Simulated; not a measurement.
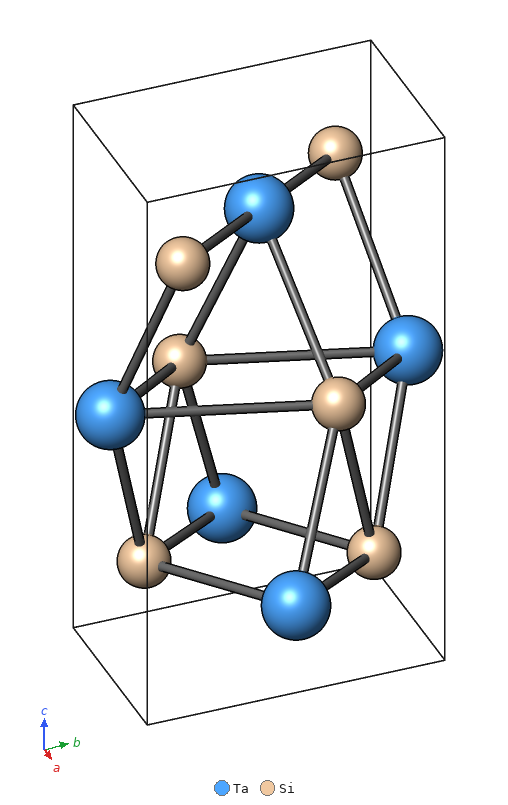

View slightly off an axis, drawn as a ball-and-stick model. The conventional unit cell is outlined; an atom on or near a face, edge or corner is repeated at each equivalent position. Cell: a = 4.81 Å, b = 4.81 Å, c = 6.60 Å, α = 90.00°, β = 90.00°, γ = 120.00°.

The structure comes from a structure as deposited in the Crystallography Open Database. Earlier steps of the study may have refined or changed the cell and positions. A calculation with the program used it as input.

**What is this?**

The material is TaSi2. Space group: P6_222 (No. 180). Lattice: primitive hexagonal. The cell has 9 atoms, namely 3 Ta, 6 Si. The numbers of neighbours within bonding distance are Ta 10 and Si 8. Some metal-metal contacts may not be counted.

The calculation used an electronic-structure code, DFT PBE, scalar-relativistic, plane waves, PAW, with E_cut = 420 eV, a 12×12×6 k-point grid, Gaussian smearing of 0.1 eV, no spin polarisation.

**How large a gap does the method give, if there is one?**

No gap: in this calculation bands cross the Fermi level.

**How are the electrons shared out in a Bader analysis?**

Ta +0.87 e; Si -0.43 e.

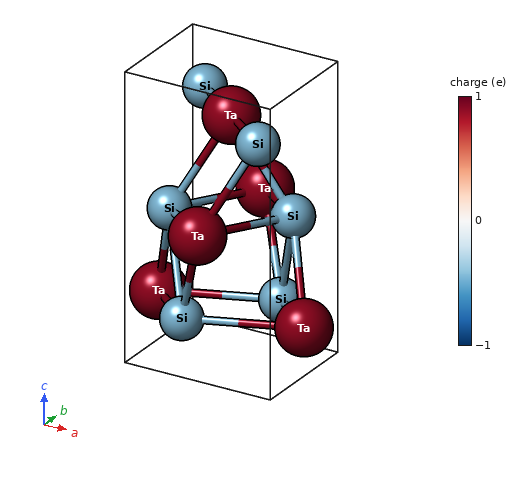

The atoms coloured by those charges. The run's cell of 9 atoms is drawn.

**Is the structure relaxed at this level of theory?**

Yes. All forces vanish to within 0.01 eV/Å. The pressure is 0.0 GPa, close to zero.

The PBE single point behind this (9 atoms in its input) took 90 s on 2 threads of Intel Xeon 6975P-C (Granite Rapids), with a peak memory of 1 GiB. The command was `dft run input.yaml --threads 2 --pin off --max-ram 5120MiB --backend cpu --events-out ev --progress --plain --runs-dir out`. The host was shared with other jobs. The program was a development build.
